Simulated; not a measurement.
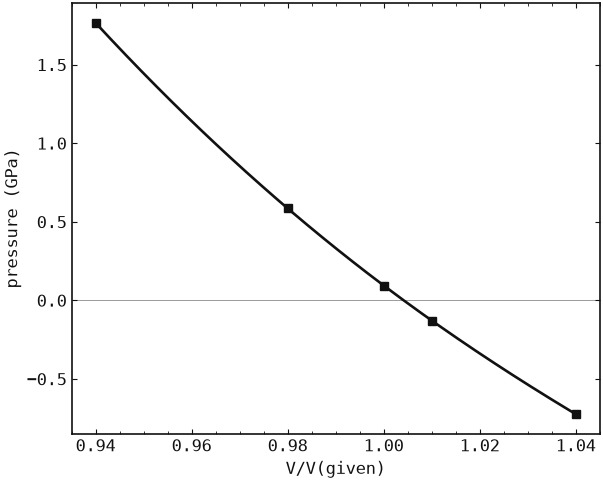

The plot gives the computed pressure against V/V(given) for NaTl, space group Fd-3m (No. 227).

Cell as given: a = 5.283 Å, b = 5.283 Å, c = 5.283 Å, α = 60.00°, β = 60.00°, γ = 60.00°; 4 atoms.

Computed with an electronic-structure code: periodic Kohn-Sham DFT of a crystal at fixed atoms, scaled to the stated factor times the given cell; pressure positive in compression. Level: PBEsol, no spin-orbit coupling.

- method: all-electron PAW
- relativity: scalar
- k mesh: 10×10×10
- occupations: Fermi–Dirac
- smearing width: 0.05 eV
- nucleus: Gaussian

V(given) is 26.06 Å³/atom.

Read off the course of the pressure.

Answer. It falls from 1.766 GPa at V/V(given) 0.94 to −0.725 GPa at 1.04, and changes sign near 1.00.

What does the calculation give for the volume at zero pressure from a fit of the pressures?

Answer. 26.2 Å³/atom.

Caveats: no spin-orbit coupling on heavy atoms.

Timing: 5 timed runs behind this (inputs of 4 atoms) took 15 to 29 s of wall time each (median 15 s), on one thread of Arm Neoverse V1. The hosts were shared with other jobs. The program was a development build.
